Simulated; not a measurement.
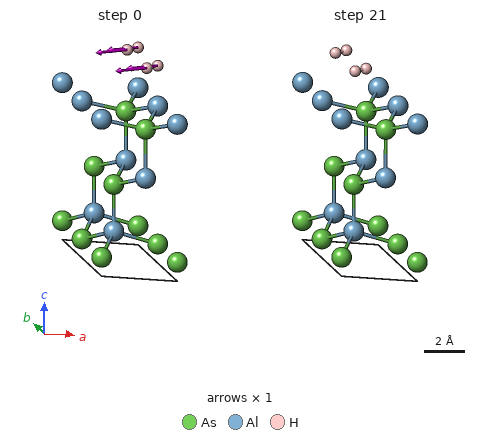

The structure of a slab of composition Al3As3H2 (cut from the F-43m phase) before (left) and after (right) a constrained relaxation, at one scale. The purple arrows give the displacements, at their true length.

Style: ball-and-stick. Shown: the 1 × 2 repeat of the cell, outlined in the plane, without the vacuum, slightly off an axis.

Case: H2 put at a top Al site. The slab is the (1 1 1) face of AlAs with H2 on it. 3 atoms are held fixed.

These are results of DFT PBEsol, scalar-relativistic, plane waves, PAW, not measurements. Set-up: plane-wave cutoff 420 eV; k-point mesh 9 × 9 × 1; occupations gaussian; smearing width 0.05 eV; no spin polarisation; dipole correction; atoms relaxed in a fixed cell; force threshold 0.03 eV/Å; at most 70 steps.

Describe what moved and what it gained.

The largest moves, 1.76 Å, are those of H atoms. By element the largest moves are H 1.76 Å, Al 0.03 Å, As 0.02 Å. The cell doesn't change. Near-neighbour distances that change, for instance: Al–As 2.578 → 2.547 Å, H–H 0.750 → 0.778 Å, Al–As 2.430 → 2.439 Å, Al–As 2.412 → 2.418 Å. Over 18 accepted moves (21 points after the start) the energy falls by 0.267 eV per cell of the calculation. Largest force component left free by the constraints: 1 eV/Å at the start, 0.008 eV/Å at the end. The line search rejected the trial steps at points 14, 16 of the run, counted from 0. 1 step only repeated the SCF at the same geometry. The forces were under the threshold at step 6 (counted from 0), but the run went on from there.

Limits of the set-up: the periodic images lie only 4.0 Å apart, so the values are limited by the cell's size.

Cost: the PBEsol relaxation behind this (8 atoms in its input) needed 5 min (wall time) on 4 threads of Intel Xeon Platinum 8259CL (Skylake/Cascade Lake), with a peak memory of 1.1 GiB. Launch command: `dft run input.yaml --threads 4 --pin off --max-ram 10240MiB --backend cpu --events-out ev --progress --plain --runs-dir out`. The host was shared with other jobs. The program was a development build.
